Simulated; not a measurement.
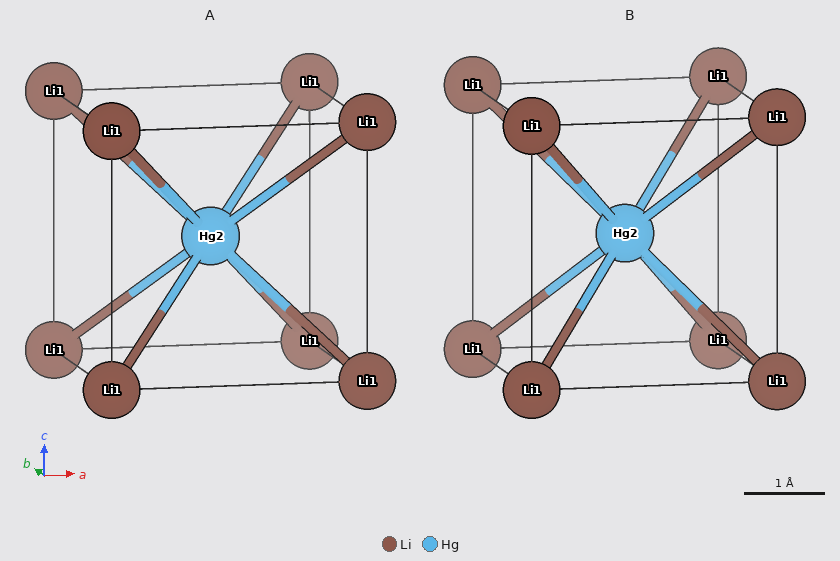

Two geometries of crystalline LiHg (set up in Pm-3m): one is the relaxed structure, the other was perturbed away from it. Style: ball-and-stick. Shown: the cell of the calculation, slightly off an axis.

Method: DFT r2SCAN, scalar-relativistic, plane waves, PAW. Set-up: plane-wave cutoff 500 eV; k-point mesh 12 × 12 × 12; occupations gaussian; smearing width 0.1 eV; no spin polarisation.

Q: Which is the distorted one, and what does the distortion cost?

A: Structure B is the perturbed one. Uniaxial strain along a, −4.0 %, is applied. The b and c axes and the atoms are relaxed. The energy changes by less than 1 meV per atom. Pressure: 0.0 GPa before, 0.2 GPa after. The principal stresses (compression positive) are 0.7 GPa along a and none across it. The volume changes by −0.1 %, with a 3.295 → 3.163 Å (−4.0 %), b = c 3.295 → 3.361 Å (+2.0 %). The atoms keep their places relative to the cell (all moves are under 0.005 Å). Among the bonded contacts that change: Hg–Hg 3.295 → 3.163 to 3.361 Å. The space group (tolerance 0.01 Å) goes from Pm-3m (No. 221) to P4/mmm (No. 123).

Wall times with 2 atoms in the input, where recorded: r2SCAN single point, 4.6 s; r2SCAN cell relaxation, 33 s. They ran on one thread (processor not recorded). The times give a sense of scale, and aren't a controlled comparison. The program was a development build.
